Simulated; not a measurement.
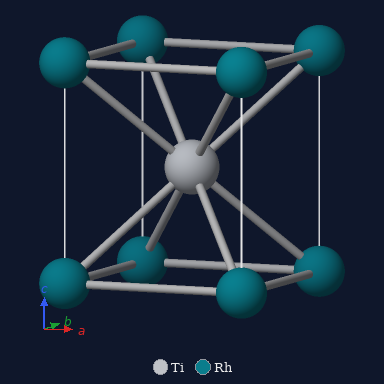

System: TiRh, space group P4/mmm (No. 123). The picture shows the conventional cell.

The given structure:
```cif
data_structure
_symmetry_space_group_name_H-M 'P 1'
_symmetry_Int_Tables_number 1
_cell_length_a 2.9264
_cell_length_b 2.9264
_cell_length_c 3.3702
_cell_angle_alpha 90.000
_cell_angle_beta 90.000
_cell_angle_gamma 90.000
_cell_volume 28.86
loop_
_atom_site_label
_atom_site_type_symbol
_atom_site_fract_x
_atom_site_fract_y
_atom_site_fract_z
_atom_site_occupancy
Ti1 Ti 0.50000 0.50000 0.50000 1
Rh1 Rh 0.00000 0.00000 0.00000 1
```

How it was computed, with an electronic-structure code: volume, enthalpy and cell of a crystal along a series of hydrostatic pressures at zero temperature, keeping its symmetry; changes are against the given cell; the k mesh follows the cell and the gap; plane waves with PAW datasets, Γ-centred k mesh. Level: PBEsol, no spin polarisation.

- wave cutoff: 420 eV
- occupations: Gaussian
- k mesh at zero pressure: 14×14×12
- smearing width at zero pressure: 0.1 eV

The change of b equals the change of a.

Predict the volume change and change of a against applied pressure. The applied pressure takes the values −3, 0, 3, 8, 15, 30, 60 GPa.

The volume change falls from 1.52 % at applied pressure −3 GPa to −17.29 % at 60 GPa. The change of a falls from 0.51 % at applied pressure −3 GPa to −6.43 % at 60 GPa. The solid is metallic at every point.

```json
{"applied pressure (GPa)": "-3", "volume change (%)": "1.52", "change of a (%)": "0.51"}
{"applied pressure (GPa)": "0", "volume change (%)": "0.00", "change of a (%)": "0.00"}
{"applied pressure (GPa)": "3", "volume change (%)": "-1.35", "change of a (%)": "-0.45"}
{"applied pressure (GPa)": "8", "volume change (%)": "-3.47", "change of a (%)": "-1.17"}
{"applied pressure (GPa)": "15", "volume change (%)": "-6.05", "change of a (%)": "-2.06"}
{"applied pressure (GPa)": "30", "volume change (%)": "-10.60", "change of a (%)": "-3.66"}
{"applied pressure (GPa)": "60", "volume change (%)": "-17.29", "change of a (%)": "-6.43"}
```

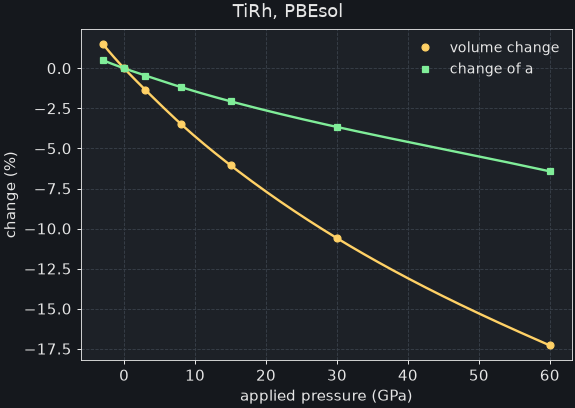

Run times: 7 timed runs behind this (inputs of 2 atoms) took 24 to 41 s of wall time each (median 25 s), on one thread of Arm Neoverse V2. Of these: PBEsol cell relaxation, 34 s. Launch command: `dft run input.yaml --threads 1 --pin off --max-ram 2560MiB --backend cpu --events-out ev --progress --plain --runs-dir out`. The hosts were shared, and the program was a development build.
